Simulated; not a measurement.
System: Zr8CN6 (cell with a defect).

Input file:

```
crystal:
  lattice:
    - [-4.5945978685, 4.5945978685, 0.0]
    - [-4.5945978685, 0.0, 4.5945978685]
    - [0.0, 4.5945978685, 4.5945978685]
  atoms:
    - { symbol: Zr, position: [0.75, 0.75, 0.75] }
    - { symbol: Zr, position: [0.25, 0.75, 0.75] }
    - { symbol: Zr, position: [0.75, 0.25, 0.75] }
    - { symbol: Zr, position: [0.75, 0.75, 0.25] }
    - { symbol: Zr, position: [0.25, 0.25, 0.75] }
    - { symbol: Zr, position: [0.25, 0.75, 0.25] }
    - { symbol: Zr, position: [0.75, 0.25, 0.25] }
    - { symbol: Zr, position: [0.25, 0.25, 0.25] }
    - { symbol: C, position: [1.0, 1.0, 0.5] }
    - { symbol: "N", position: [1.0, 0.5, 0.5] }
    - { symbol: "N", position: [1.0, 1.0, 0.0] }
    - { symbol: "N", position: [0.5, 0.5, 0.5] }
    - { symbol: "N", position: [0.5, 1.0, 0.0] }
    - { symbol: "N", position: [1.0, 0.5, 0.0] }
    - { symbol: "N", position: [0.5, 0.5, 0.0] }
basis:
  ecutwfc: 420
  xc_grid: 2
kpoints:
  mp_grid: { grid: [4, 4, 4], shift: [0.0, 0.0, 0.0] }
hamiltonian:
  xc: pbe
scf:
  occupations: { method: gaussian, width: 0.1 }
output:
  forces: true
  stress: false
  eigenvalues: true
  write_density: true
  write_potential: true
  elf: true
  volumetric_format: npy
relax:
  adjacent_minimum: "off"
  f_tol: 0.02
  max_steps: 60
```

Run with:

```sh
dft run input.yaml --threads 4 --pin off --max-ram 8192MiB --backend cpu --events-out ev --progress --plain --runs-dir out
```

The fields are those of the run's last geometry, not of the input's.

Method: DFT PBE, scalar-relativistic, plane waves, PAW.

Question: What can the converged valence pseudo-density and electron localisation function tell about the bonding?

Answer: Zr–N (2.25 Å): ρ is about 0.51 e/Å³ halfway; the ELF peaks at about 0.80 in the valence shell of N, 0.6 Å from its nucleus, and drops to about 0.15 between the two atoms: no shared electron pair shows on this line.
Zr–C (2.29 Å): ρ is about 0.49 e/Å³ halfway; the ELF peaks at about 0.75 in the valence shell of C, 0.7 Å from its nucleus, and is about 0.20 at the midpoint (no shared electron pair shows on this line).
Zr–Zr (3.17 Å): ρ at the midpoint is about 0.19 e/Å³; the ELF is about 0.15 at the midpoint: no shared electron pair shows on this line.
Zr–N (2.30 Å): ρ is about 0.45 e/Å³ halfway; the ELF peaks at about 0.80 in the valence shell of N, 0.7 Å from its nucleus, and drops to about 0.15 between the two atoms; no shared electron pair shows on this line.
The ELF has a maximum of about 0.75 in the space between the atoms, 2.3 Å from six Zr atoms, on no atom or two-centre bond.

Question: Metal or insulator at this level of theory?

Answer: It has no gap at the Fermi level at this level of theory.

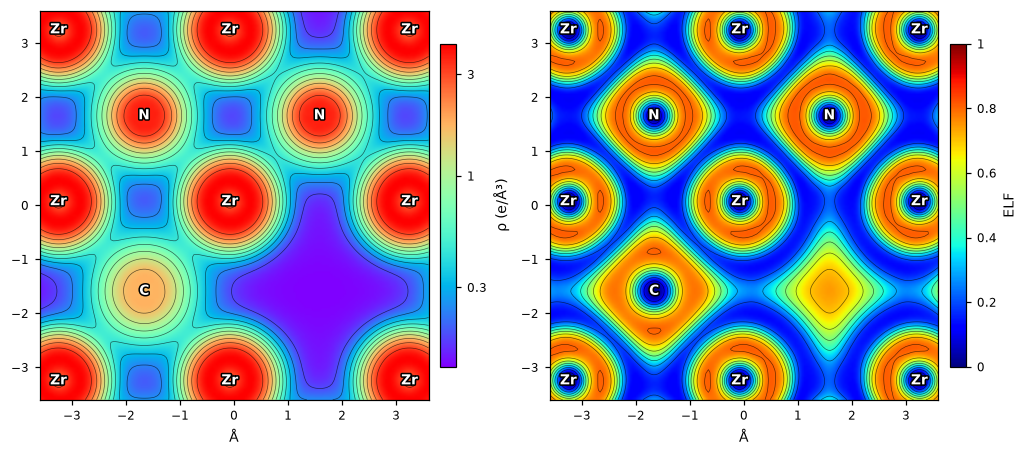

Computed valence pseudo-density and electron localisation function on the (011) plane of the calculation cell, in this order. 

The density is the valence pseudo-density of a PAW calculation; it isn't the true density close to the nuclei.

Run time: a run of the PBE relaxation behind this (15 atoms in its input) needed 21 s of wall time on 4 threads of AMD EPYC 7R13 (Zen 3), with a peak memory of 0.9 GiB. The host was shared, so the time is rough. The program was a development build.
